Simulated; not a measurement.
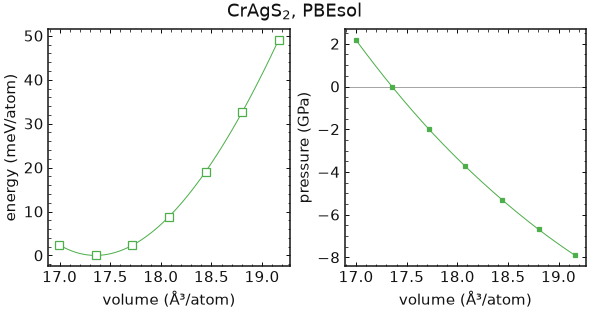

Plotted: energy and pressure against volume for CrAgS₂, space group R3m (No. 160).

Cell as given: a = 7.119 Å, b = 7.119 Å, c = 7.119 Å, α = 28.44°, β = 28.44°, γ = 28.44°; 4 atoms.

Calculation: all-electron LAPW DFT, collinear spins; energies at scaled volumes of the given cell, shape and fractions fixed, counted from the fit's minimum, third-order Birch-Murnaghan fit. Level: PBEsol, collinear spin.

```csv
setting,value
k mesh,9×9×9
occupations,Fermi–Dirac
smearing width,0.05 eV
potentials,"all electron LAPW, scalar relativistic"
program settings,basis error eV/atom 0.001
```

### What equilibrium volume and bulk modulus follow from the curve?

A third-order Birch–Murnaghan fit gives V0 = 17.35 Å³/atom, B0 = 100 GPa and B′ = 4.6.

### What does the pressure do across the range?

It falls from 2.20 GPa at volume 16.99 Å³/atom to −7.91 GPa at 19.16 Å³/atom, and changes sign near 17.35 Å³/atom.

Note: shape and atomic fractions are frozen while scaling, which makes layered, chain and framework solids too stiff.

Timing: the PBEsol equation of state behind this (4 atoms in its input) needed 9 min of wall time on 4 threads of Arm Neoverse V2. The host was shared, so the time is rough. The program was a development build.
